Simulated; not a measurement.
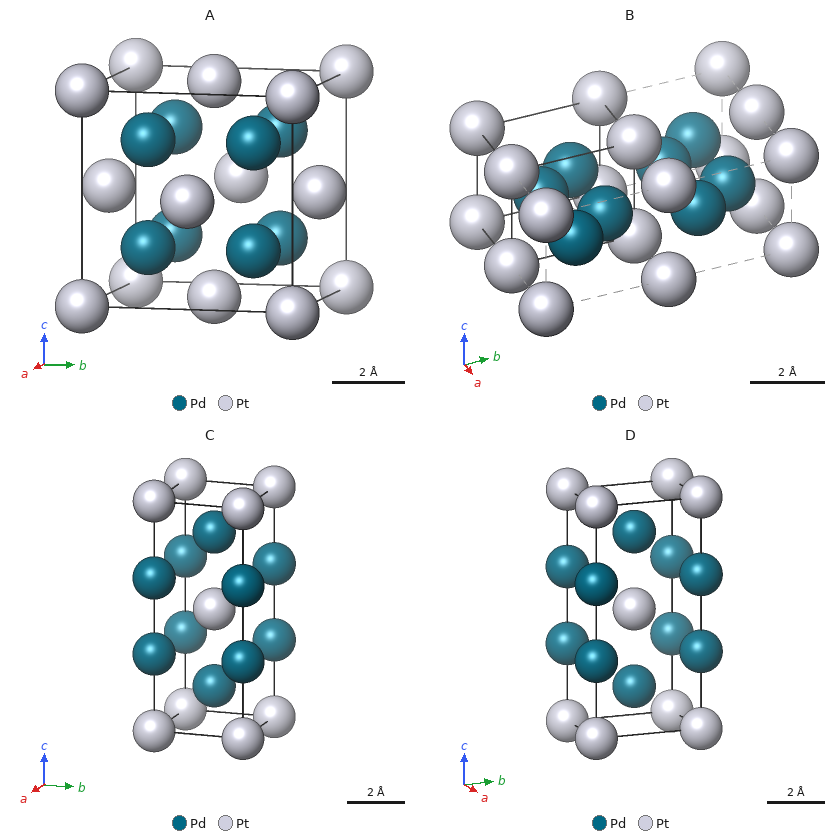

Four structures of Pd₂Pt, each relaxed to rest (conventional cells in solid outline, small ones repeated, each panel with its own scale). Method: DFT PBE, scalar-relativistic, plane waves, PAW, without spin polarisation.

**Give the type and space group of each panel.**

A: antifluorite, Fm-3m; B: AlB₂ type, P6/mmm; C: 6 atoms a cell on a body-centred tetragonal lattice, I4/mmm; D: 6 atoms a cell on a body-centred orthorhombic lattice, Immm.

**Which of these is lowest in energy, and how far above it do the others lie?**

D, then C (+55 meV/atom), B (+136 meV/atom) and A (+429 meV/atom), energies at zero smearing.

**Collect the results in a table.**

| panel | structure | E − E(lowest) (meV/atom) | volume (Å³/atom) | gap (eV) |
| --- | --- | --- | --- | --- |
| D | Immm | 0 | 15.4 | metal |
| C | I4/mmm | 55 | 15.6 | metal |
| B | P6/mmm | 136 | 15.7 | metal |
| A | Fm-3m | 429 | 18.6 | metal |

Some of these may be structure types tried for this composition rather than known phases, and the most stable form need not be among them. Gaps are taken on the k-mesh, the band path or extra points of each run.

Wall times with 3 atoms in the input: PBE single point, 29 s; PBE cell relaxation (3 runs), 20 s to 5.1 min each. They ran on one thread of various Arm Neoverse and Intel Xeon processors. This isn't a like-for-like benchmark. The hosts were shared, and the program was a development build.
